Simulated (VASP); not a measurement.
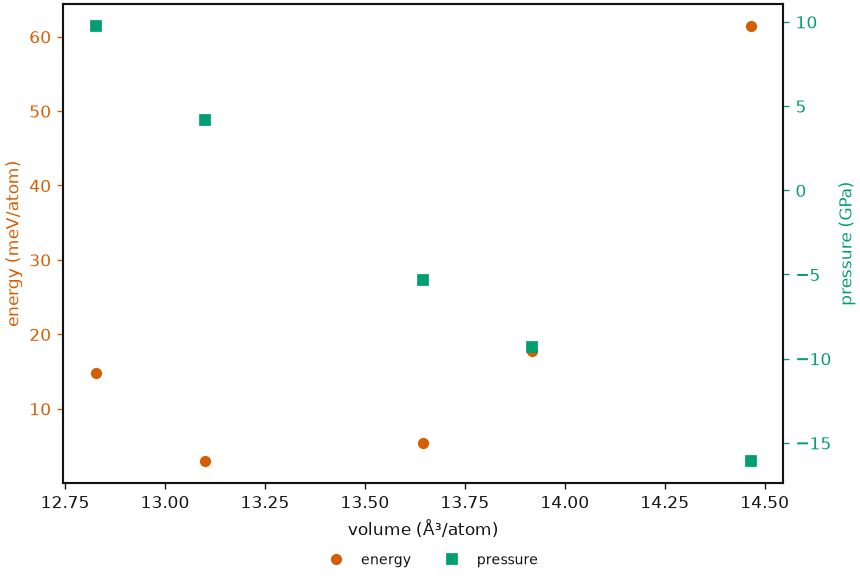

The picture above shows the energy and pressure against volume for Si₂W, space group P6_222 (No. 180).

Cell as given: a = 4.617 Å, b = 4.617 Å, c = 6.653 Å, α = 90.00°, β = 90.00°, γ = 120.00°; 9 atoms.

Computed with VASP 6.6.1: plane-wave DFT, no spin polarisation; energies at scaled volumes of the given cell, shape and fractions fixed, counted from the fit's minimum, third-order Birch-Murnaghan fit. Level: PBEsol.

- k mesh: 7×7×4
- occupations: Fermi–Dirac
- smearing width: 0.05 eV
- potentials: VASP PAW PBE potentials, recommended
- wave cutoff: 520 eV

The points at volume 13.37 Å³/atom and 14.19 Å³/atom are left out of the plot. What values does the calculation give there?

```
volume (Å³/atom)  energy (meV/atom)  pressure (GPa)
           13.37               0.11           -0.83
           14.19              36.73          -12.90
```

Note: the atomic fractions, and in a volume scan the shape, are frozen while scaling, which makes layered, chain and framework solids too stiff.

Wall times with 9 atoms in the input: PBEsol equation of state (7 runs), 48 s to 6.6 min each; PBEsol single point, 62 s. They ran on 4 MPI ranks of Intel Xeon Platinum 8259CL (Skylake/Cascade Lake). Launch command: `mpirun -np 4 vasp_std > vasp.out`. Each time covers all that its run computed. The hosts were shared with other jobs, which can slow a run.
